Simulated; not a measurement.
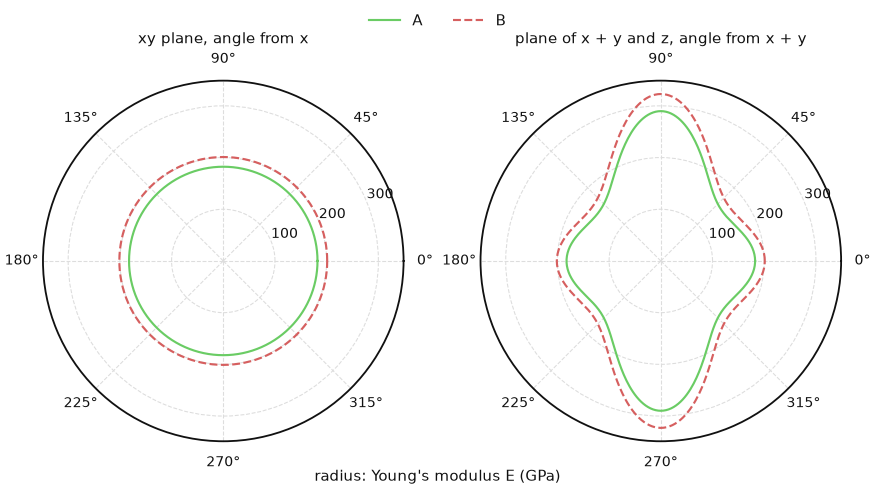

The figure compares two calculations of the directional Young's modulus. The first is for Cu, space group P6_3/mmc (No. 194).

Starting cell:
```xyz
2
Lattice="2.4429 0.0000 0.0000 -1.2214 2.1156 0.0000 0.0000 0.0000 4.0063" Properties=species:S:1:pos:R:3 pbc="T T T"
Cu    0.0000    1.4104    1.0016
Cu    1.2214    0.7052    3.0047
```

Method: elastic stress-strain coefficients at zero temperature from small strains of the given cell, Voigt order xx yy zz yz xz xy, Cartesian axes of the cell vectors; plane waves with PAW datasets, Γ-centred k mesh. Level: LDA, no spin polarisation.

- wave cutoff: 420 eV
- k mesh: 18×18×10
- occupations: Fermi–Dirac
- smearing width: 0.15 eV
- ions: relaxed
- strain amplitude: 0.005

In the second, the cell is expanded by 2.7 % in volume, to 10.63 Å³/atom.

Which of A and B is the second calculation, and what did the change do?

A. The bulk modulus falls from 240.2 to 211.8 GPa (−12 %), the shear modulus falls from 72.0 to 65.3 GPa (−9.3 %), the least Young's modulus over all directions falls from 168.7 to 152.7 GPa (−9.5 %) and the largest falls from 322.9 to 289.7 GPa (−10 %). The shift of the bulk modulus amounts to a pressure derivative K′ = −d ln K/d ln V of 4.73.

For both, limits of the calculation: metal sensitive to the k mesh.

Cost: of two timed runs behind this (LDA elastic-constant; inputs of 2 atoms), the shorter needed 3.2 min of wall time and the longer 3.3 min, on one thread of AMD EPYC 9R45 (Zen 5). Launch command: `dft run input.yaml --threads 1 --pin off --max-ram 3072MiB --backend cpu --events-out ev --progress --plain --runs-dir out`. The hosts were shared with other jobs. The program was a development build.
